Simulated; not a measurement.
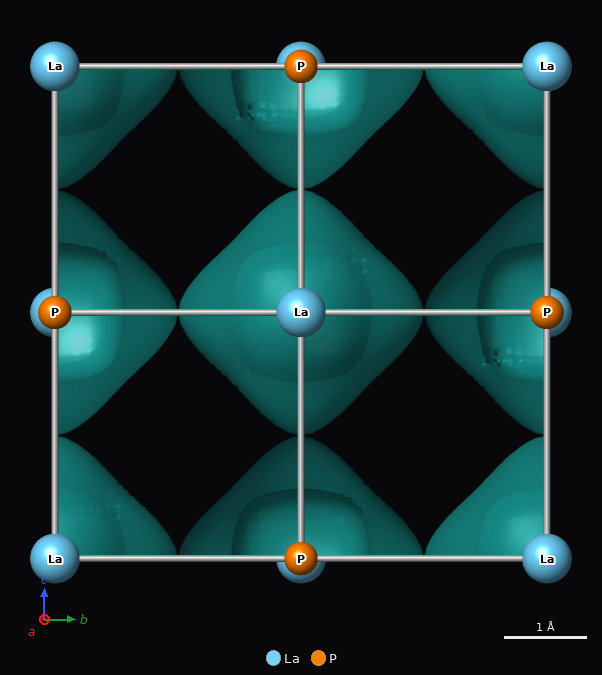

Figure. LaP. Deformation density (self-consistent density less superposed neutral spherical atoms): teal surfaces at +0.04, none at −0.04 e/Å³, in the conventional cell seen along the a axis (the regions close to the nuclei are left out). Cores are masked to 1.0 Å (La) and 0.8 Å (P).

Space group Fm-3m.

The calculation used DFT r2SCAN, scalar-relativistic, plane waves, PAW.

Core electrons are frozen (PAW), so the fields are smoothed inside the atomic spheres.

What does the deformation density say about the bonding?

Answer. La–P (3.01 Å): Δρ is +0.04 e/Å³ at the midpoint.
Over the whole cell, outside the masked cores, the largest gain, 0.06 e/Å³, lies 1.1 Å from a phosphorus nucleus, and the largest loss, 0.04 e/Å³, lies 1.5 Å from a lanthanum nucleus.
The rearranged charge, half the integral of |Δρ|, is about 0.29 e an atom.
Bader charges: La +1.71 and P −1.71 e.

Timing: the run behind this (2 atoms in its input) took 22 s of wall time on one thread of Arm Neoverse N1, with a peak memory of 0.48 GiB. The host was shared, and the program was a development build.
